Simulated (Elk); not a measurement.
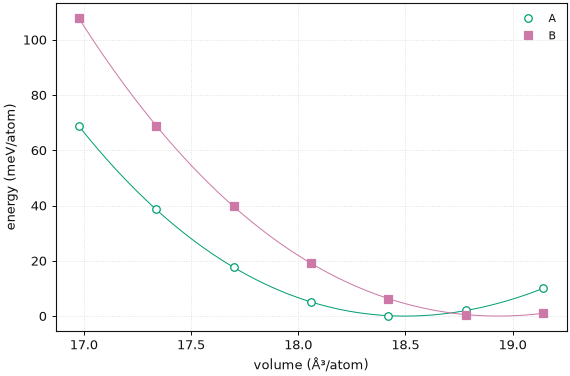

The figure compares two calculations of the energy against volume, each curve from its own zero. The first is for HfPd, space group Pm-3m (No. 221).

The cell holds 2 atoms.

How it was computed, with Elk 11.2.3 (patched build): all-electron LAPW DFT, no spin polarisation; energies at scaled volumes of the given cell, shape and fractions fixed, counted from the fit's minimum, third-order Birch-Murnaghan fit. Level: PBE.

```json
{"setting": "k mesh", "value": "8×8×8"}
{"setting": "occupations", "value": "Fermi–Dirac"}
{"setting": "smearing width", "value": "0.05 eV"}
{"setting": "potentials", "value": "APW+lo converged"}
{"setting": "program settings", "value": "rgkmax 10"}
```

In the second, the level changes from PBE to RPBE.

Question: Which of A and B is the second calculation, and what did the change do?

Answer: B. The equilibrium volume rises from 18.50 to 18.93 Å³/atom (+2.3 %) and the bulk modulus falls from 152 to 139 GPa (−8.6 %).

V0 and the bulk modulus come from third-order Birch–Murnaghan fits.

Wall times with 2 atoms in the input: PBE equation of state, 2 min on 4 threads of Intel Xeon 6975P-C (Granite Rapids); RPBE equation of state, 5.9 min on 2 threads of Arm Neoverse V1. Launch command of the longer: `OMP_NUM_THREADS=2 elk`. The times give a sense of scale, and aren't a controlled comparison. The hosts were shared with other jobs.
